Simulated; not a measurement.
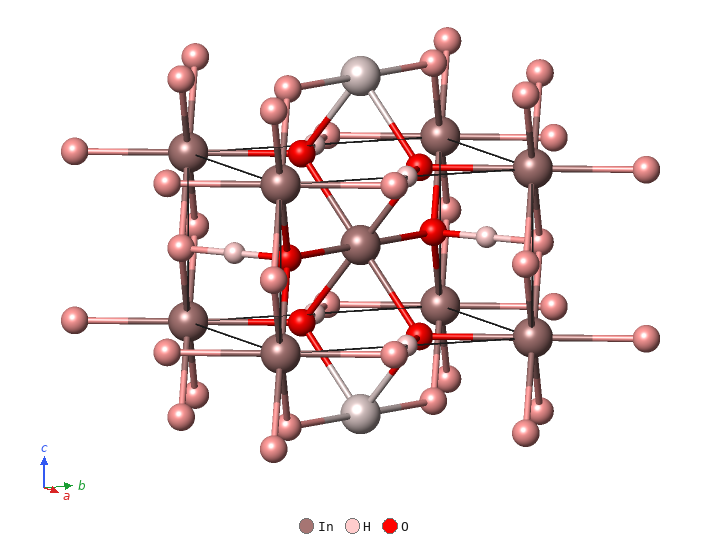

An orthographic ball-and-stick view of the structure, slightly off an axis. The parallelepiped is the conventional unit cell. Bonds that leave the box are completed with the atoms at their other ends, in fainter colours.

Cell dimensions are a = 4.52 Å, b = 5.27 Å, c = 3.29 Å, α = 90.00°, β = 90.00°, γ = 90.00°.

A stick is drawn for H–O up to 1.27 Å, In–O up to 2.70 Å (cut-off distances).

**What composition does the cell have?**

InHO2. The cell holds 2 In, 2 H, 4 O, counting shared atoms by their share.

**Identify the space group.**

Pnnm (No. 58), with In on 2a, H on 2c and O on 4g.

**Coordination numbers?**

With the bonds drawn, the coordination numbers are In 6, H 2 and O 4.

The initial geometry was a structure listed in the Materials Project. Earlier steps of the study, as a rule a relaxation of our own, may have changed the cell and positions, so they can lie some per cent off the listed ones. A calculation with the program used it as input.

Timing: the run behind this (8 atoms in its input) took 1.9 min of wall time on 4 threads of Arm Neoverse V1, with a peak memory of 1.7 GiB. Command: `dft run input.yaml --threads 4 --pin off --max-ram 5529MiB --backend cpu --events-out ev --progress --plain --runs-dir out`. The host was shared, and the program was a development build.
